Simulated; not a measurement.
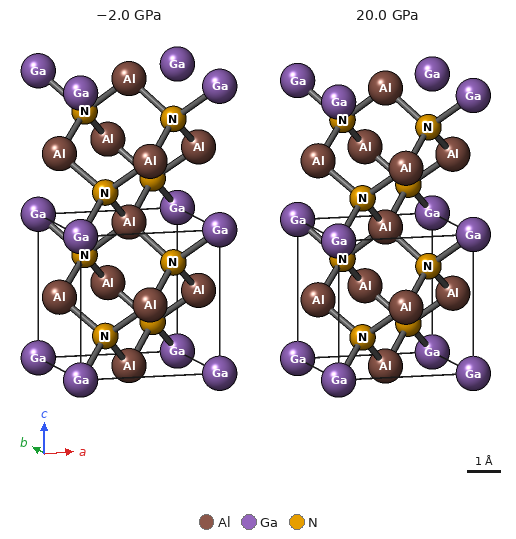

A crystal of Al3GaN4 (set up in P-43m), relaxed (cell and atoms) at several target pressures. The picture shows the first and the last member. The picture is a ball-and-stick view of the cell of the calculation, repeated 1 × 1 × 2 with one cell outlined, seen slightly off an axis.

Computed with an electronic-structure code: DFT PBEsol, scalar-relativistic, plane waves, PAW. Set-up: plane-wave cutoff 420 eV; k-point mesh 6 × 6 × 6; occupations gaussian; smearing width 0.02 eV; no spin polarisation; cell and atoms relaxed; force threshold 0.008 eV/Å.

```json
{"pressure (GPa)": "−2.0", "volume (Å³/atom)": "10.814", "a (Å)": "4.423", "band gap (eV)": "3.30"}
{"pressure (GPa)": "0.0", "volume (Å³/atom)": "10.699", "a (Å)": "4.407", "band gap (eV)": "3.32"}
{"pressure (GPa)": "2.0", "volume (Å³/atom)": "?", "a (Å)": "?", "band gap (eV)": "?"}
{"pressure (GPa)": "5.0", "volume (Å³/atom)": "10.442", "a (Å)": "4.371", "band gap (eV)": "3.33"}
{"pressure (GPa)": "10.0", "volume (Å³/atom)": "10.215", "a (Å)": "4.340", "band gap (eV)": "3.35"}
{"pressure (GPa)": "20.0", "volume (Å³/atom)": "9.823", "a (Å)": "4.283", "band gap (eV)": "3.37"}
```

Fill in the missing row.

Murnaghan's form V = V₀(1 + B′P/B₀)^(−1/B′), with V₀ = 10.699 Å³ from the row at zero pressure, fits the other rows with B₀ = 195 GPa and B′ = 4.14 (largest miss 0.002 Å³). At 2.0 GPa it gives 10.699 × (1 + 4.14 × 2.0/195)^(−1/4.14) = 10.592 Å³ per atom. The calculation gives 10.591 Å³/atom (a = 4.392 Å). The estimate is 0.001 Å³/atom too high. For the gap a parabola through the rows −2.0, 0.0, 5.0 gives 3.33 eV, and the calculation 3.32 eV (semilocal gaps, lower than measured ones as a rule). From the first member to the last: Ga–N 1.955 → 1.895 Å, Al–N 1.902 → 1.842 Å.

The whole series:

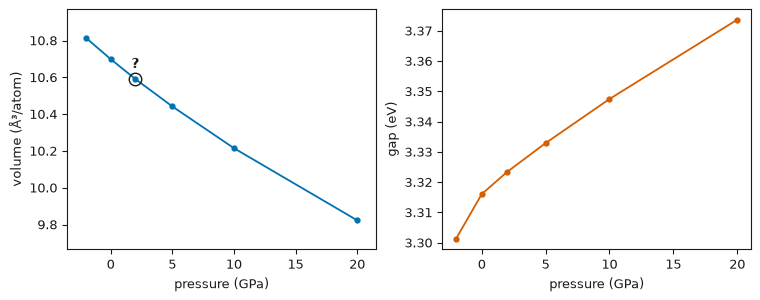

Time and hardware: 6 of the runs behind this (inputs of 8 atoms) took 4.9 to 12 s of wall time each (median 9.2 s), on 2 threads of Arm Neoverse V1 or Arm Neoverse V2. Of these: PBEsol cell relaxation, 12 s. Launch command: `dft run input.yaml --threads 2 --pin off --max-ram 5120MiB --backend cpu --events-out ev --progress --plain --runs-dir out`. The hosts were shared, so the times are rough. The program was a development build.
